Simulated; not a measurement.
System: WS₂, space group P6_3/mmc (No. 194).

The given structure:
```
CELL_PARAMETERS angstrom
3.15421 0.00000 0.00000
-1.57710 2.73162 0.00000
0.00000 0.00000 12.13991
ATOMIC_POSITIONS crystal
W 0.33333 0.66667 0.25000
W 0.66667 0.33333 0.75000
S 0.33333 0.66667 0.62029
S 0.66667 0.33333 0.12029
S 0.33333 0.66667 0.87971
S 0.66667 0.33333 0.37971
```

Displacement pattern for amplitude 1 (x, y, z for each atom, in the order of the cell):
| atom | x | y | z |
| --- | --- | --- | --- |
| W1 | 0.00 | 0.00 | 0.00 |
| W2 | −0.35 | 0.00 | 0.00 |
| S3 | 1.00 | 0.00 | 0.00 |
| S4 | 0.00 | 0.00 | 0.00 |
| S5 | 1.00 | 0.00 | 0.00 |
| S6 | 0.00 | 0.00 | 0.00 |

Method: a normal mode of the cell frozen into a crystal at growing amplitude, by plane-wave density functional theory with PAW datasets, free energies less that of the undisturbed cell, pressure positive in compression; scalar-relativistic. Level: PBE with D3(BJ), no spin polarisation.

wave cutoff 420 eV; k mesh 12×12×4; occupations Gaussian; smearing width 0.05 eV; k shift (0, 0, 0) (mesh steps); start relaxed.

The points at mode amplitude −0.15, −0.05, 0.1 and 0.2 follow from computed ones by symmetry.

Describe the result: the energy change, force along the mode, pressure and gap on the k mesh against mode amplitude. The mode amplitude takes the values −0.200, −0.150, −0.100, −0.050, 0.000, 0.025, 0.050, 0.075, 0.100, 0.125, 0.150, 0.175, 0.200 Å.

The energy rises on both sides of the starting structure, which is therefore the lowest of these points. The energy change is 756.5 meV/cell at mode amplitude −0.200 Å and 756.5 meV/cell at 0.200 Å; the lowest computed point is at mode amplitude 0.000 Å (0.0 meV/cell), in a single well. The force along the mode falls from 7.3 eV/Å at mode amplitude −0.200 Å to −7.3 eV/Å at 0.200 Å, and changes sign near 0.000 Å. The pressure goes from 2.586 GPa at mode amplitude −0.200 Å to 2.586 GPa at 0.200 Å, not monotonically, with a low of −0.012 GPa at 0.000 Å.

| mode amplitude, largest move (Å) | energy change (meV/cell) | force along the mode (eV/Å) | pressure (GPa) | gap on the k mesh (eV) |
| --- | --- | --- | --- | --- |
| −0.200 | 756.5 | 7.3 | 2.586 | 0.872 |
| −0.150 | 431.2 | 5.7 | 1.458 | 0.846 |
| −0.100 | 193.4 | 3.8 | 0.644 | 0.845 |
| −0.050 | 48.6 | 1.9 | 0.152 | 0.861 |
| 0.000 | 0.0 | 0.0 | −0.012 | 0.889 |
| 0.025 | 12.2 | −1.0 | 0.029 | 0.874 |
| 0.050 | 48.6 | −1.9 | 0.152 | 0.861 |
| 0.075 | 109.1 | −2.9 | 0.357 | 0.851 |
| 0.100 | 193.4 | −3.8 | 0.644 | 0.845 |
| 0.125 | 300.9 | −4.8 | 1.011 | 0.843 |
| 0.150 | 431.2 | −5.7 | 1.458 | 0.846 |
| 0.175 | 583.3 | −6.5 | 1.984 | 0.856 |
| 0.200 | 756.5 | −7.3 | 2.586 | 0.872 |

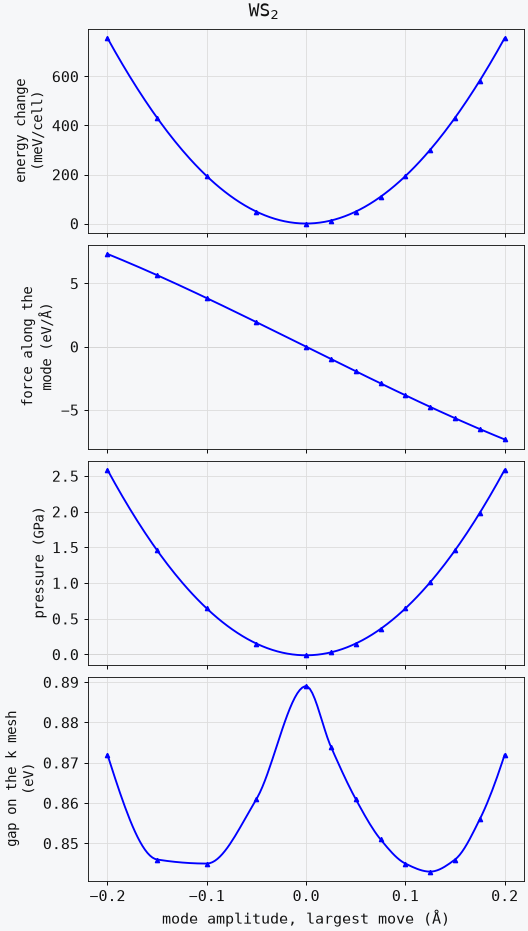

Time and hardware: 9 of the runs behind this (PBE+D3(BJ) single point; inputs of 6 atoms) took 11 to 30 s of wall time each (median 26 s), on 1 to 2 threads of Arm Neoverse V2 or Intel Xeon Platinum 8259CL (Skylake/Cascade Lake). Launch command of the longest: `dft run input.yaml --threads 2 --pin off --max-ram 5120MiB --backend cpu --events-out ev --progress --plain --runs-dir out`. The hosts were shared with other jobs. The program was a development build.
